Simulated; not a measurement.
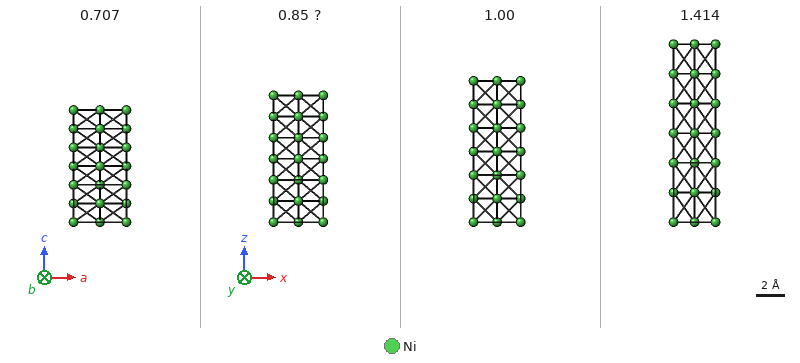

Solid Ni (Fm-3m): the ratio of the cell's length along z to its lengths across, counted as 1 for the reference, is changed at fixed volume (a tetragonal or Bain path), with the atoms kept at their fractional coordinates. x, y and z are the Cartesian axes of the input. Style: ball-and-stick. Shown: the conventional cell (4 times the calculation's cell), repeated 1 × 2 × 3 with one cell outlined, along the b axis. Lengths and directions refer to the drawn axes.

Theory: DFT PBEsol, scalar-relativistic, plane waves, PAW. (plane-wave cutoff 420 eV; k-point mesh 32 × 32 × 32; occupations gaussian; smearing width 0.15 eV; collinear spin). Energies (free energies at the smearing named) are counted from the relaxed crystal.

```json
{"axial ratio over its reference value": "0.707", "energy change (meV/atom)": "107"}
{"axial ratio over its reference value": "0.780", "energy change (meV/atom)": "90"}
{"axial ratio over its reference value": "0.850", "energy change (meV/atom)": "?"}
{"axial ratio over its reference value": "1.000", "energy change (meV/atom)": "0"}
{"axial ratio over its reference value": "1.200", "energy change (meV/atom)": "122"}
{"axial ratio over its reference value": "1.300", "energy change (meV/atom)": "263"}
{"axial ratio over its reference value": "1.414", "energy change (meV/atom)": "483"}
```

One row is withheld. What is its energy?

Answer. A straight line between the two neighbours gives 61 meV/atom. A cubic through the four nearest rows (0.707, 0.780, 1.000, 1.200) gives, with Lagrange weights, (−0.3485)(107) + (1.1130)(90) + (0.2718)(0) + (−0.0363)(122) = 58 meV/atom. The calculation gives 52 meV/atom, so the cubic is 6 meV/atom too high and the straight line 9 meV/atom too high, as the curve bends upwards here.

The whole profile:

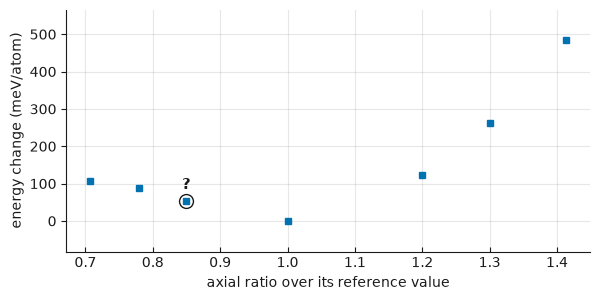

Run times: 7 of the runs behind this (PBEsol single point) took 19 to 58 s of wall time each (median 53 s), on one thread of Intel Xeon Platinum 8488C (Sapphire Rapids). Launch command: `dft run input.yaml --threads 1 --pin off --max-ram 2560MiB --backend cpu --events-out ev --progress --plain --runs-dir out`. The hosts were shared with other jobs. The program was a development build.
